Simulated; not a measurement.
System: ZnO.

```
Zn O
1.0
     0.00000   -5.62812    0.00000
    -3.24940    0.00000    0.00000
     0.00000    2.81406  -10.40760
Zn O
8 8
Direct
  0.21442 0.00000 0.09550
  0.71442 0.50000 0.09550
  0.46442 0.00000 0.59550
  0.96442 0.50000 0.59550
  0.25608 0.00000 0.84550
  0.75608 0.50000 0.84550
  0.00608 0.00000 0.34550
  0.50608 0.50000 0.34550
  0.11889 0.50000 0.90445
  0.61889 0.00000 0.90445
  0.36889 0.00000 0.40445
  0.86889 0.50000 0.40445
  0.16056 0.00000 0.65445
  0.66056 0.50000 0.65445
  0.41056 0.50000 0.15445
  0.91056 0.00000 0.15445
```

Space group Cm; not relaxed (largest force 0.5 eV/Å); computed pressure about −3 GPa in this cell.

All numbers below come from DFT r2SCAN, scalar-relativistic, plane waves, PAW.

> What can the converged valence pseudo-density and electron localisation function tell about the bonding?

Zn–O (1.97 Å): the density is about 0.6 e/Å³ at the midpoint; the ELF peaks at about 0.85 in the valence shell of O, 0.6 Å from its nucleus, and is about 0.25 at the midpoint; no localised pair shows between them.

> Does the calculation give a band gap?

It is gapped, with a Kohn–Sham gap of 0.88 eV at the computed k-points (the band edges may lie off the mesh, which would make the gap smaller).

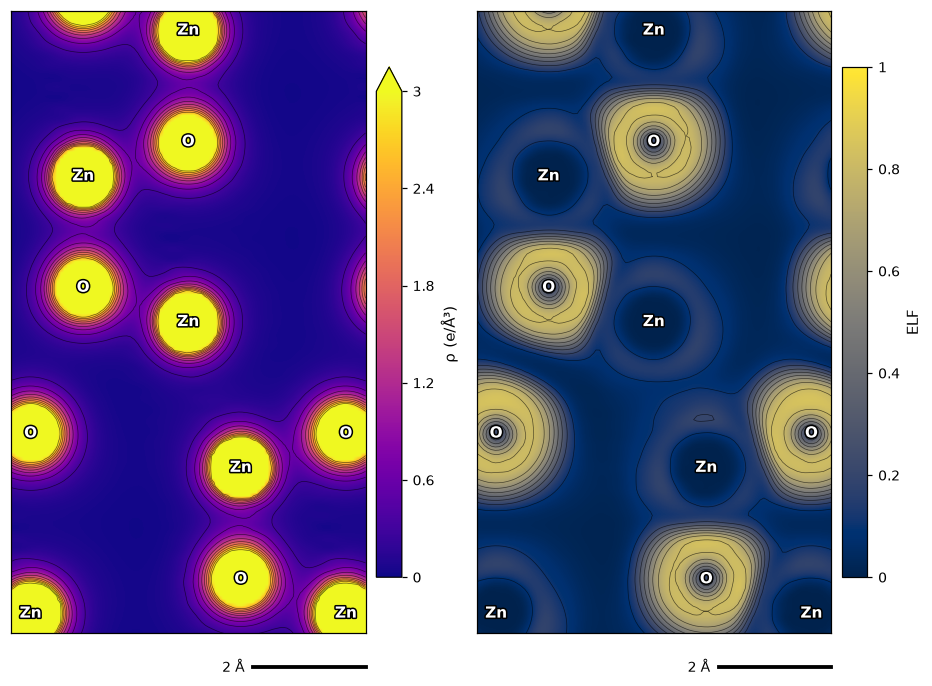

Computed valence pseudo-density and electron localisation function on the (010) plane of the conventional cell, in this order. 

In a PAW calculation such maps are meaningful between the atoms, not at the nuclei.

Run time: the r2SCAN single point behind this (8 atoms in its input) took 35 s on 2 threads of virtual AMD Turin (Zen 5), with a peak memory of 0.7 GiB. Command: `dft run input.yaml --threads 2 --pin off --max-ram 5120MiB --backend cpu --events-out ev --progress --plain --runs-dir out`. The host was shared with other jobs. The program was a development build.
